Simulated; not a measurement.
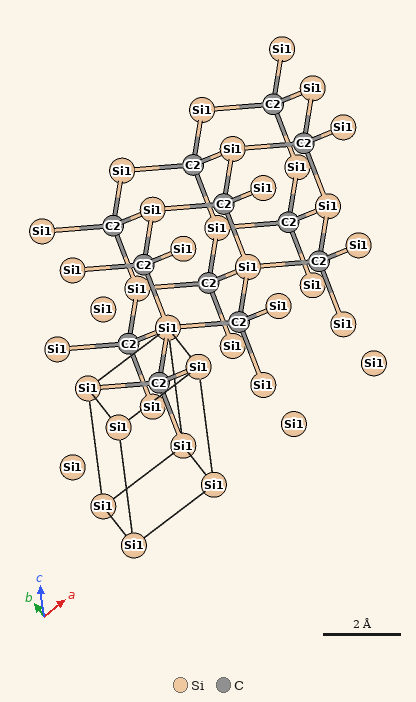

Figure 1. The structure (ball-and-stick view of the cell of the calculation, repeated 3 × 2 × 2, seen slightly off an axis; atoms are numbered from 1 in the order of the input). Near neighbours in the crystal (not all of them lie inside the picture): Si has 4 C at 1.91 to 1.93 Å; C has 4 Si at 1.91 to 1.93 Å.

# Single-point calculation of SiC

- system: SiC (Imm2, 2 atoms in the cell)
- method: DFT LDA, scalar-relativistic, plane waves, PAW, PAW set soft_1, no spin polarisation

The structure derives from an entry of the Crystallography Open Database. Figures and captions count atoms from 1; the log counts them from 0 in places.

### Input
```yaml
crystal:
  lattice:
    - [0.0, 2.2185208004, 2.2185208004]
    - [2.2185208004, 0.0, 2.2185208004]
    - [2.2185208004, 2.2185208004, 0.0]
  atoms:
    - { symbol: Si, position: [0.0011855404, -0.0011855404, 0.0011855404] }
    - { symbol: C, position: [0.7472278827, 0.7527721173, 0.7472278827] }
basis:
  ecutwfc: 520.0
kpoints:
  mp_grid: { grid: [12, 12, 12] }
hamiltonian:
  xc: lda
  pseudopotentials: { kind: paw, paw: { folder: soft_1 } }
scf:
  occupations: { method: gaussian, width: 0.05 }
output:
  forces: true
  stress: true
  eigenvalues: true
  write_density: true
  write_potential: true
  elf: true
  volumetric_format: npy
```

Launched with:
```bash
dft run input.yaml --threads 1 --pin off --max-ram 2048MiB --backend cpu --events-out ev --progress --plain --runs-dir out
```

### Log
```
Warning: [file] the record states the generating functional pbe (its physics header spells it `PBE`), which answers neither for hamiltonian.xc's functional nor for the lda family's — results may be inconsistent (PPs are generated against a specific XC)
Warning: [file] the record states the generating functional pbe (its physics header spells it `PBE`), which answers neither for hamiltonian.xc's functional nor for the lda family's — results may be inconsistent (PPs are generated against a specific XC)
Engine: dft, x86_64-unknown-linux-gnu
Pseudopotentials: kind: paw
Pseudopotential: Si, paw, valence charge 4, recommended cutoff 420 eV (normal), [file]
Pseudopotential: C, paw, valence charge 4, recommended cutoff 420 eV (normal), [file]
Functional definition: SPW92
  exchange = slater_x
  correlation = pw_c
Crystal: 2 atoms, lattice volume = 21.838 Å³
Basis set: ecut = 520 eV, 609 PW (Γ)
Bands: 8, of which v1, the nominal top of the filled ones, is band 4 counted from 1 (3 counted from 0)
Symmetry: 4 space group operations
Space group: Imm2 (ITA 44), of the structure as read, at distance tolerance 2.8e-5 Å
k-points: 280 of 1728 (time reversal used)
Non-local potential: Si, projectors of the file, l = 0: 2, l = 1: 2, l = 2: 1
Non-local potential: C, projectors of the file, l = 0: 2, l = 1: 2, l = 2: 1
PAW form: soft (Blöchl's): semilocal exchange-correlation on the pseudo side does not see the compensation charge
PAW frozen core: Si, regenerated for the run's functional, and the local potential with it (the file was generated under x = pbe(κ = 0.804, μ = 0.2195149727645171), c = pbe(β = 0.06672455060314922))
PAW frozen core: C, regenerated for the run's functional, and the local potential with it (the file was generated under x = pbe(κ = 0.804, μ = 0.2195149727645171), c = pbe(β = 0.06672455060314922))
PAW one-centre angular grid: Si, 110 points (default); XC on 64 Gauss nodes
PAW one-centre angular grid: C, 110 points (default); XC on 64 Gauss nodes
Initial density: superposition of atomic densities (chi_scale 0.1, normalization cell, long waves kept (reshape's long-wave potential 0.00 eV rms))
Initial wavefunctions: pseudopotential atomic-orbital guess
Functional: x = slater, c = lda
SCF iter   1: F=—  HF=-853.516459 eV  |F-HF|=—  |Δ(HF+E_count)|=         —  Δρ=1.27e-1  dr2=4.41e0  ethr=3.10e-3  ⟨swp⟩=6.2  Hψ=19334  notcnv=0
preconditioner: auto → none  [insulator: Δε(μ)=3.161 eV  Ē_g=14.113 eV  σ=0.050 eV  W_gap=1.00  n_scr=0 (ndim 8)  ℏωp=22.5 eV  f_vac=0.000  D(μ)=0.00/eV (n_scr^D=0)  ε∞_Penn≈3.5]
SCF iter   2: F=—  HF=-852.252811 eV  |F-HF|=—  |Δ(HF+E_count)|=    1.26e0  Δρ=5.10e-2  dr2=4.04e-1  ethr=3.10e-3  ⟨swp⟩=3.0  Hψ=7779  notcnv=0
SCF iter   3: F=—  HF=-852.137912 eV  |F-HF|=—  |Δ(HF+E_count)|=   1.15e-1  Δρ=1.86e-2  dr2=4.06e-2  ethr=3.10e-3  ⟨swp⟩=2.2  Hψ=4688  notcnv=0
SCF iter   4: F=—  HF=-852.129153 eV  |F-HF|=—  |Δ(HF+E_count)|=   8.76e-3  Δρ=1.20e-3  dr2=1.78e-4  ethr=5.07e-4  ⟨swp⟩=2.0  Hψ=3364  notcnv=0
SCF iter   5: F=—  HF=-852.129236 eV  |F-HF|=—  |Δ(HF+E_count)|=   8.28e-5  Δρ=1.86e-4  dr2=2.47e-6  ethr=2.22e-6  ⟨swp⟩=2.2  Hψ=3351  notcnv=0
SCF iter   6: F=—  HF=-852.129238 eV  |F-HF|=—  |Δ(HF+E_count)|=   2.24e-6  Δρ=4.67e-5  dr2=2.18e-7  ethr=1.25e-9  ⟨swp⟩=10.4  Hψ=16947  notcnv=0
SCF iter   7: F=-852.129238 eV  HF=-852.129238 eV  |F-HF|=1.79e-9  |Δ(HF+E_count)|=   5.86e-8  Δρ=8.56e-6  dr2=6.61e-9  ethr=1.25e-9  ⟨swp⟩=7.5  Hψ=10210  notcnv=0
SCF 1 converged in 7 iterations: F = -852.129238 eV  dr2 = 6.61e-9
  greatest PAW one-centre occupation: 0.634 electrons in one spin orbital (limit 2), on the C atom at site 1 (counted from 0), in its partial waves of l = 0
```

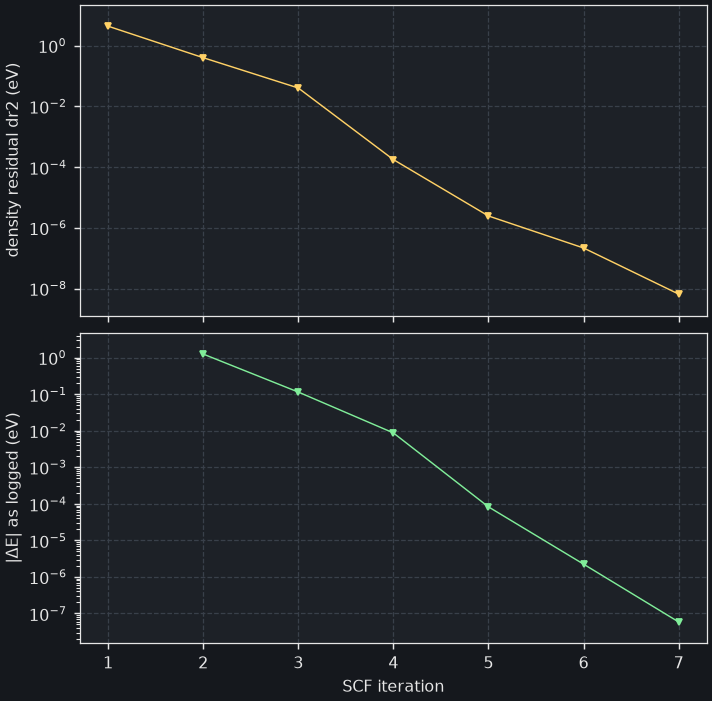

Figure 2. Convergence of the self-consistent field: density residual dr2 and size of the energy change against the SCF iteration. The residual falls at every step.

```
SCF converged after 7 iterations
Free energy (F): -852.129238 eV
Harris-Foulkes:  -852.129238 eV  (|F-HF|=1.79e-9)
Internal energy: -852.129238 eV  (E = F + TS)
E sigma→0 (E₀):  -852.129238 eV
Fermi energy:    9.300534 eV
--- Per-component energies (eV) ---
  E_band       = 22.819285
  E_kinetic    = 130.399779
  E_local      = -100.534992  (includes V_loc(G=0)·N_el)
  E_nonlocal   = 46.658049
  E_hartree    = 32.070228
  E_xc         = -103.861792
  E_vxc        = -107.414583  (∫ρ·V_xc dr)
  E_paw        = -577.303864  (= ΣΔE_a)
  E_vpaw       = -10.429284  (= ΣTr[D̂ρ^β])
  E_aug_tail   = 0.000011  (compensation charges beyond the density's cutoff)
  E_ewald      = -279.703820
  E_core_change = 0.147163  (= ΣΔE_core)
  E_smearing   = -0.000000  (= −TS)
  E_closure    = -0.000000  (closes the sum)
  Σ components = -852.129238   (vs F -852.129238, Δ=0.00e0)
--- Forces (eV/Å), atoms counted from 1 ---
  atom   1  Si    -0.00000000    -0.29186906    -0.00000000
  atom   2  C      0.00000000     0.29187300     0.00000000
  max |Σ_I F_I| component: 3.94e-6 eV/Å
--- Stress (GPa, compression-positive) ---
      -14.680999      -0.000000      -0.636236
        0.000000     -14.720897       0.000000
       -0.636236       0.000000     -14.680999
  P = ⅓ Tr σ = -14.6943 GPa (-146.943 kbar)
--- Band table (eV; the first three rows and the last of 280) ---
  k-point 0: bands = ["-6.3261", "8.4974", "8.5817", "8.6627", "14.2126", "15.3820", "15.4185", "15.4583"]
  k-point 1: bands = ["-6.1954", "7.8138", "8.4606", "8.5665", "14.4722", "15.5403", "15.5510", "15.6247"]
  k-point 2: bands = ["-5.8072", "6.2232", "8.2231", "8.3295", "14.3928", "15.8881", "15.9693", "16.3565"]
  k-point 279: bands = ["-1.4757", "0.9293", "5.4463", "5.5322", "9.9406", "12.5904", "21.7748", "21.7865"]
```

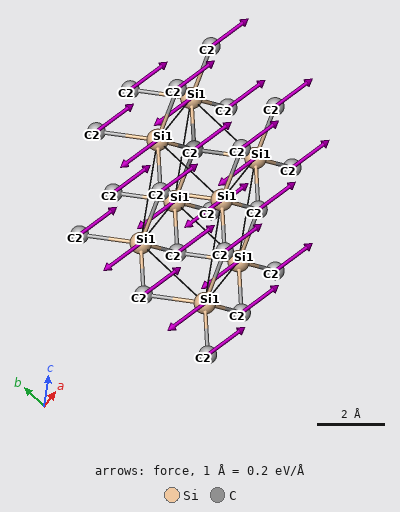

Figure 3. Forces on the atoms as pink arrows (ball-and-stick view of the cell of the calculation, seen at an oblique angle; neighbours outside the cell are drawn fainter; atoms are numbered from 1 in the order of the input). The largest act on C2 (0.29 eV/Å); Si1 (0.29 eV/Å). The geometry is not a stationary point of this energy.

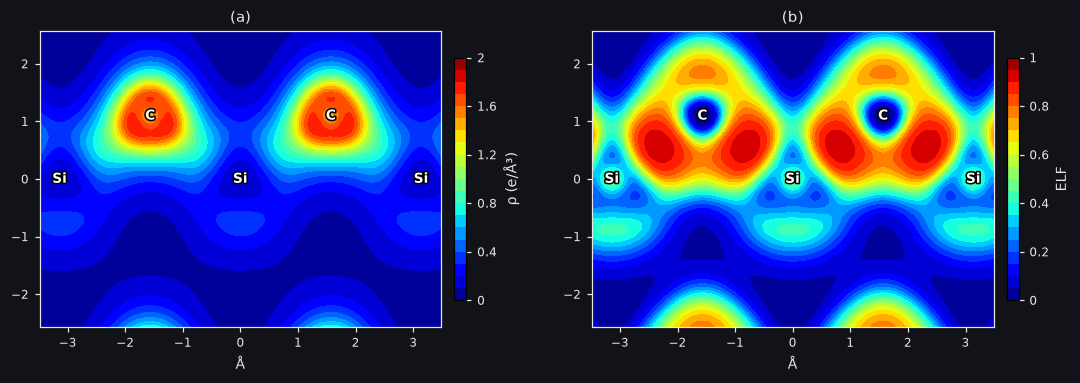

Figure 4. (a) valence electron density; (b) ELF on the (010) plane of the conventional cell. Atoms in the plane: Si and C. Si–C (1.91 Å): ρ is about 0.85 e/Å³ halfway; the ELF peaks at about 0.95 between the atoms, which marks a shared electron pair. Away from the nuclei the density in this plane falls to 0.05 e/Å³ at its lowest. The fields are those of the smooth PAW valence density.

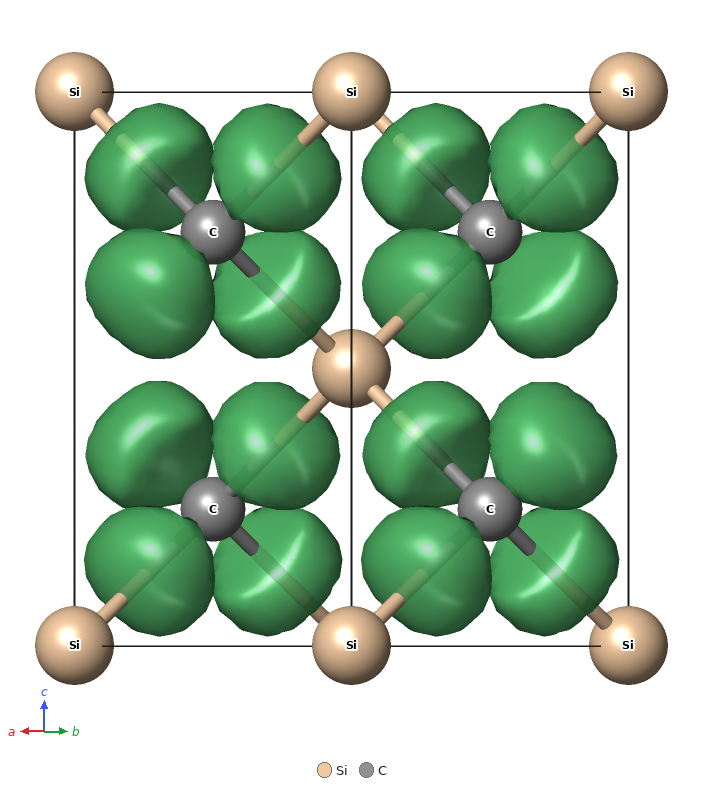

Figure 5. Isosurface of the ELF at 0.8 (green), seen along [110]. Only the valence region is drawn (cores and ρ < 0.01 e/Å³ removed). Sticks mark near contacts. The outline is the cell set on symmetry axes. The ELF exceeds this value in eight regions between bonded C–Si atoms (shared pairs), counted in one cell of 4 atoms.

### Results in brief

| quantity | value |
| --- | --- |
| outcome | converged |
| space group (tolerance 0.01 Å) | Imm2 (44) |
| electrons treated | 8 |
| free energy | −852.1292 eV |
| Fermi energy | 9.301 eV |
| gap on the k-point mesh | 1.28 eV |
| pressure | −14.69 GPa |
| largest force (length of the vector) | 0.292 eV/Å |
| hardware | 1 thread of Intel Xeon (Granite Rapids), 32 GiB of memory available, shared host |
| wall time | 4.9 s |
| peak memory | 0.4 GiB |

### Notes

Warnings of the run: the PAW datasets were made with another functional. The cell is under a tension of 14.7 GPa at this level, so it is not at its volume of zero pressure.
